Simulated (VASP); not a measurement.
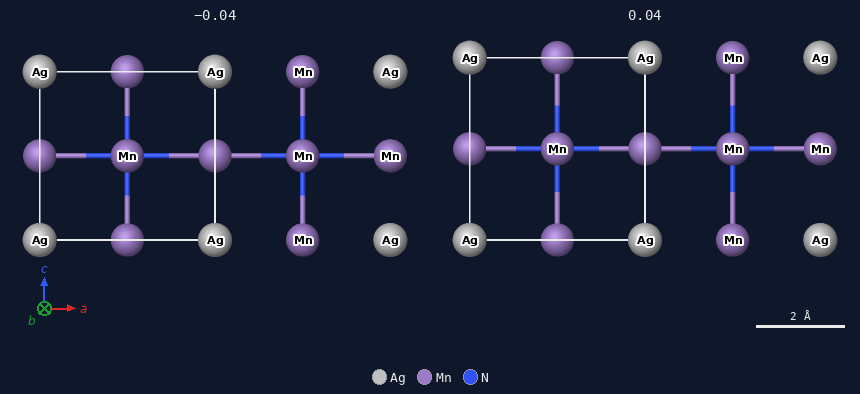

A crystal of Mn$_{3}$AgN (set up in P4/mmm), held at several strains, with the atoms relaxed (per unit of the tabulated number the cell is strained by 1.0 along c). The picture shows the first and the last member. Style: ball-and-stick. Shown: the cell of the calculation, reduced to other axes, repeated 2 × 1 × 1 with one cell outlined, along the b axis. Lengths and directions refer to the drawn axes.

Computed with VASP 6.6.1: PBE, VASP PAW PBE potentials, recommended. Set-up: plane-wave cutoff 520 eV; k-point mesh 5 × 5 × 5; occupations fermi-dirac; smearing width 0.05 eV; collinear spin.

```csv
strain,energy (meV/atom)
−0.04,6.26
−0.02,−0.75
−0.01,−1.21
0.0,0.00
0.01,?
0.02,7.45
0.04,21.25
```

Estimate the missing row from the others, and compare with the calculation.

Answer. A parabola through three neighbouring rows (−0.01, 0.0, 0.02) gives, with Lagrange weights, (−0.3333)(−1.21) + (1.0000)(0.00) + (0.3333)(7.45) = 2.89 meV/atom. The calculation gives 2.89 meV/atom. The estimate is right to the digits shown. The lowest tabulated energy lies at −0.01, so the unstrained cell isn't a minimum along this strain at this level. From the first member to the last: Mn–N 1.929 → 2.090 Å, Ag–Mn 2.786 → 2.900 Å.

The whole series:

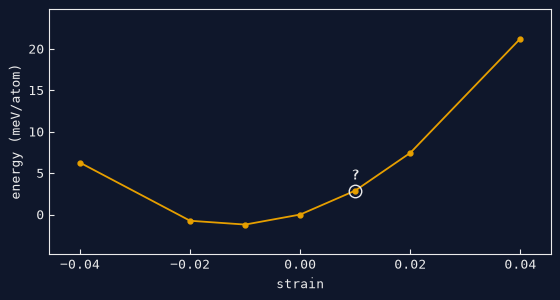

Time and hardware: 7 timed runs behind this (PBE relaxation; inputs of 5 atoms) took 91 s to 3.5 min of wall time each (median 3.1 min), on one MPI rank of Intel Xeon Platinum 8175M (Skylake/Cascade Lake). Launch command: `mpirun -np 1 vasp_std > vasp.out`. The hosts were shared, so the times are rough.
